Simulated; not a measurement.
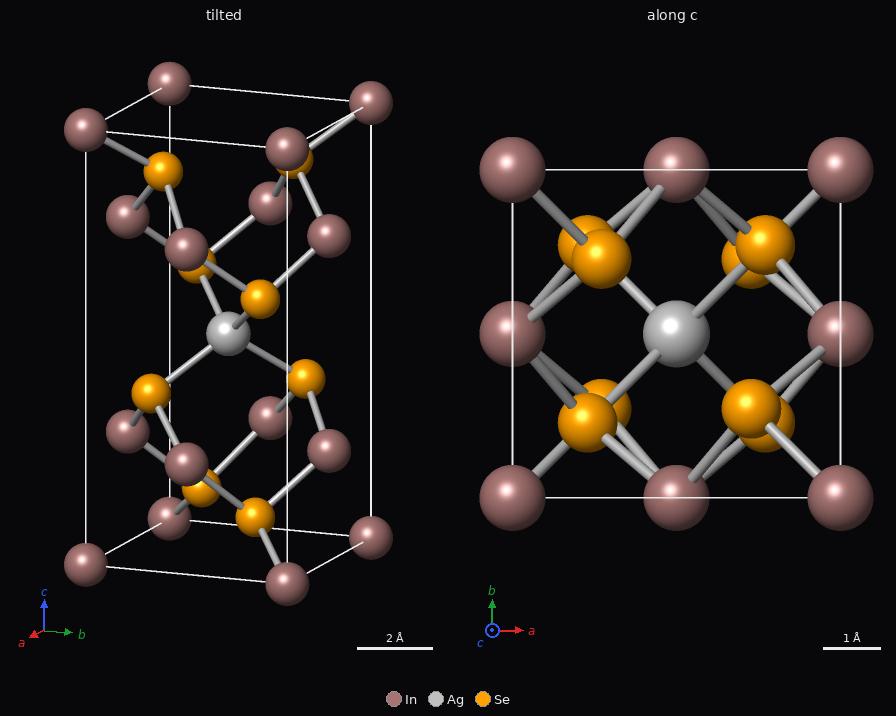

Crystal structure, ball-and-stick style, seen slightly off an axis and along the c axis. The wireframe shows the conventional unit cell.

In5AgSe8, space group P-42m (No. 111), a = 5.839 Å, b = 5.839 Å, c = 11.959 Å, α = 90.00°, β = 90.00°, γ = 90.00°. Starting structure: a structure listed in the Materials Project. Earlier steps of the study may have refined or changed the cell and positions. The program was used for an electronic-structure calculation on it.

This one geometry was computed with an electronic-structure code (DFT, plane waves, PAW) at five levels of theory: PBE with spin-orbit coupling, HSE06, r2SCAN, PBE0 and PBE. It was relaxed beforehand with r2SCAN.

**Which level gives the highest pressure at this volume, and what does that say about its equilibrium volume?**

Highest: PBE with spin-orbit coupling (1.7 GPa) and PBE (1.7 GPa), which points to the largest equilibrium volume. Lowest, with the smallest volume: HSE06 (0.0 GPa), r2SCAN (0.0 GPa) and PBE0 (-0.2 GPa). Levels within 0.5 GPa of each other can't be told apart.

**How does the band gap change with the level of theory?**

PBE: a gap of 0.33 eV, indirect; PBE with spin-orbit coupling: a gap of 0.33 eV, indirect; r2SCAN: a gap of 0.66 eV, indirect; HSE06: a gap of 1.17 eV, indirect; PBE0: a gap of 1.80 eV, indirect.

**Collect the results in a table.**

| level | cutoff (eV) | k-mesh of the run's cell | gap (eV) | pressure (GPa) |
| --- | --- | --- | --- | --- |
| PBE with spin-orbit coupling | 420 | 4×4×2 | 0.33 | 1.7 |
| HSE06 | 420 | 4×4×2 | 1.17 | 0.0 |
| r2SCAN | 500 | 4×4×2 | 0.66 | 0.0 |
| PBE0 | 420 | 4×4×2 | 1.80 | -0.2 |
| PBE | 420 | 4×4×2 | 0.33 | 1.7 |

Gaps are taken on the k-mesh, the band path or extra points of each run.

Timing: 5 timed runs behind this (inputs of 14 atoms) needed 12 s to 4.1 min of wall time each (median 25 s), on one NVIDIA H100 GPU, with 2 threads of AMD EPYC 7R13 (Zen 3). For example: PBE band structure, 12 s; r2SCAN single point, 18 s; HSE06 single point, 3.6 min; PBE0 single point, 4.1 min. Each time covers all that its run computed. The hosts were shared with other jobs. The program was a development build.
